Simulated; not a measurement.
System: MgO₂, space group R-3m (No. 166).

Input file:
```
crystal:
  lattice:
    - [1.604761016, 0.9265092046, 3.4939788749]
    - [-1.604761016, 0.9265092046, 3.4939788749]
    - [0.0, -1.8530184092, 3.4939788749]
  atoms:
    - { symbol: Mg, position: [0.0, 0.0, 0.0] }
    - { symbol: O, position: [0.571214, 0.571214, 0.571214] }
    - { symbol: O, position: [0.428786, 0.428786, 0.428786] }
hamiltonian:
  xc: pbesol
  pseudopotentials: { kind: paw }
kpoints:
  mp_grid: { grid: [8, 8, 8] }
scf:
  occupations: { method: fixed }
phonons:
  method: dfpt
  dielectric: true
  rigid_motions: translations
```

Run as:
```bash
dft run input.yaml --threads 2 --pin off --max-ram 5632MiB --backend cpu --events-out ev --progress --plain --runs-dir out
```

Calculation: Born effective charges by linear response at the zone centre, in units of the proton charge, Cartesian axes of the given cell; plane-wave DFT, no spin polarisation. Level: PBEsol.

- k mesh: 8×8×8
- occupations: fixed
- potentials: built-in PAW
- wave cutoff: 420 eV
- density cutoff: 1680 eV
- program settings: xc grid level 2, xc grid task dfpt_response

Describe the result: the mean Born effective charge of each atom. The cases: Mg; O 1; O 2.

The largest in size is that of Mg, 2.05 e, and the charges add up to 0.00 e. The diagonal components of each atom differ by at most 0.04 e. The Born charge xx, in e, is 2.04 for Mg, −1.02 for O 1 and −1.02 for O 2. The Born charge zz, in e, is 2.083 for Mg, −1.041 for O 1 and −1.041 for O 2.

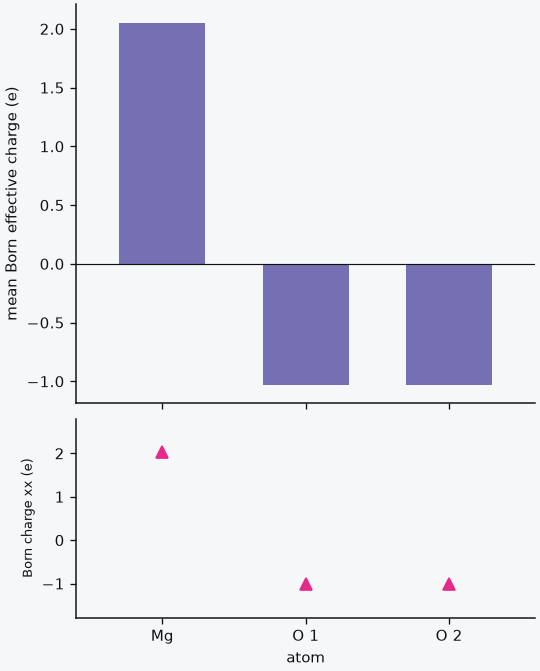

Run time: the PBEsol phonon run behind this took 32 s of wall time on 2 threads of AMD EPYC 7R43 (Zen 3), with a peak memory of 0.59 GiB. The host was shared with other jobs. The program was a development build.
